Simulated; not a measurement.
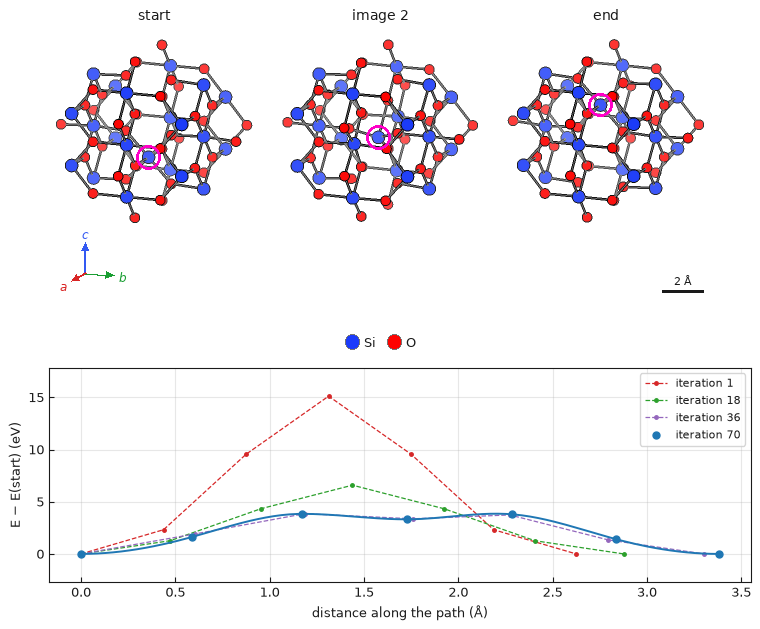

A search for the minimum-energy path of SiO$_{2}$ with a Si vacancy (23 atoms in the cell) by the nudged elastic band. Images are numbered from 0 (start) to 6 (end). The plot follows the band through its iterations. The picture is a ball-and-stick view of the atoms within 4.9 Å of the middle of the path, seen slightly off an axis. The moving atom is ringed, with any periodic copies. Bonds to atoms that aren't drawn are left out.

Computed with DFT PBE-D3(BJ), scalar-relativistic, plane waves, PAW. Set-up: plane-wave cutoff 420 eV; k-point mesh 2 × 2 × 3; Fermi-Dirac smearing 0.05 eV; 5 movable images; climbing image; force threshold 0.05 eV/Å; iteration limit 80; optimiser FIRE; starting path by straight interpolation.

Q: How did the profile develop, and is the result final?

A: The run is converged, with reservations. The band converged in 70 iterations. The climbing image converged on the top of the path. A check of its curvatures found one unstable direction (−13 eV/Å²), as a transition state must have. The first iteration put the highest image at 15.11 eV. The two ends have the same energy, and the highest point, image 2, lies 3.84 eV above the start. The profile has 2 maxima (images 2, 4) with a dip at image 3 (+3.31 eV), so the process runs in steps.

Limits of the set-up: the k-point mesh may be coarse for a cell with partly filled bands; the periodic images lie only 5.3 Å apart, so the values are limited by the cell's size.

Cost: 18 min on 2 threads of INTEL(R) XEON(R) PLATINUM 8581C CPU @ 2.30GHz (Emerald Rapids), on a shared host, peak memory 0.97 GiB.

PAW datasets: the set soft_1.
